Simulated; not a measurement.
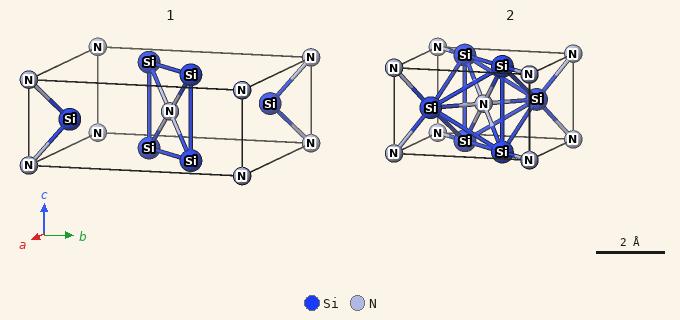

Two geometries of solid Si$_{2}$N (a generated structure, set up in P4_2/mnm) (coarse preliminary run), drawn at one scale. One is the start of a relaxation, the other its converged end. Style: ball-and-stick. Shown: the cell of the calculation, slightly off an axis.

The calculation used DFT PBE, scalar-relativistic, plane waves, PAW. Set-up: plane-wave cutoff 420 eV; k-point mesh 6 × 6 × 8; occupations gaussian; smearing width 0.1 eV; no spin polarisation; cell and atoms relaxed; force threshold 0.05 eV/Å; at most 60 steps.

> Which geometry has the lower energy?

Structure 1 is the relaxed one. Case: Hf → Si on all its sites, cell and atoms relaxed. The largest moves relative to the cell, 0.56 Å, are those of Si atoms. N stays in place. Cell: a = b 4.215 → 6.637 Å (+57.5 %), c 2.569 → 2.572 Å (+0.1 %). Volume +148.3 %. Near-neighbour distances that change, for instance: Si–Si 3.029 → 5.090 Å, N–Si 1.760 → 3.331 Å, Si–Si 2.497 → 3.822 Å, Si–Si 2.440 → 2.723 Å. Near contacts open: N–Si (1.76 → 3.33 Å), Si–Si (2.50 → 3.82 Å). Bond angles that change, for instance: Si–N–Si 92.9° → 86.7°, Si–N–Si 87.1° → 93.3°, N–Si–N 92.9° → 86.7°. The space group stays P4_2/mnm (No. 136). After 20 accepted moves (25 points after the start) the energy has fallen by 1798 meV per atom. The largest force component goes from 1.3 to 0.011 eV/Å. Pressure: 137.16 GPa at the start and 0.32 GPa at the end. The line search rejected the trial steps at points 7, 11 of the run, counted from 0. The SCF was repeated 3 times at an unchanged geometry on a basis and grid sized afresh for the cell, which shifted the energy by 90.8 meV per atom at most. The run took 78 s on 1 thread of Intel(R) Xeon(R) Platinum 8488C (Sapphire Rapids) (shared host), peak memory 0.45 GiB.
